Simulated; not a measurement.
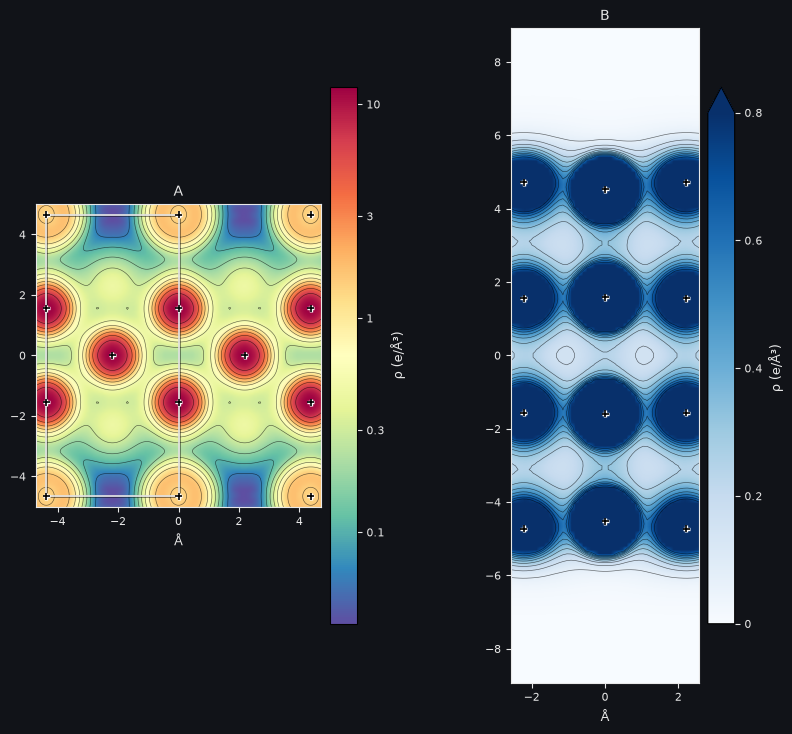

The valence pseudo-density of 2 systems, each on a plane through atoms (crosses mark nuclei in the plane).

These are results of DFT PBEsol, scalar-relativistic, plane waves, PAW, not measurements.

System 1: LaPt$_{5}$, the (110) plane of the conventional cell. Space group P6/mmm; a generated structure, not necessarily the stable one; built by placing these elements on a known structure type; computed without spin polarisation.

```yaml
crystal:
  lattice:
    - [5.38081, 0.00000, 0.00000]
    - [-2.69041, 4.65992, 0.00000]
    - [0.00000, 0.00000, 4.37343]
  atoms:
    - { symbol: La, position: [0.00000, 0.00000, 0.00000] }
    - { symbol: Pt, position: [0.33333, 0.66667, 0.00000] }
    - { symbol: Pt, position: [0.66667, 0.33333, 0.00000] }
    - { symbol: Pt, position: [0.50000, 0.00000, 0.50000] }
    - { symbol: Pt, position: [0.50000, 0.50000, 0.50000] }
    - { symbol: Pt, position: [0.00000, 0.50000, 0.50000] }
```

System 2: TaC (slab), the (100) plane of the calculation cell, a cut from vacuum to vacuum. Computed without spin polarisation.

Which map belongs to which system?

Panel A is system 1, LaPt$_{5}$: the plane holds La and Pt. Pt–Pt (2.68 Å): ρ is about 0.45 e/Å³ halfway. Panel B is system 2, TaC: the plane holds Ta and C. Ta–Ta (2.94 Å): the density is about 0.32 e/Å³ at the midpoint.

Wall times: PBEsol cell relaxation (6 atoms), 40 s on 4 threads of Arm Neoverse V2; PBEsol single point (14 atoms), 4.1 min on 2 threads of Arm Neoverse V1. Launch command of the longer: `dft run input.yaml --threads 2 --pin off --max-ram 5632MiB --backend cpu --events-out ev --progress --plain --runs-dir out`. This isn't a like-for-like benchmark. The hosts were shared with other jobs. The program was a development build.
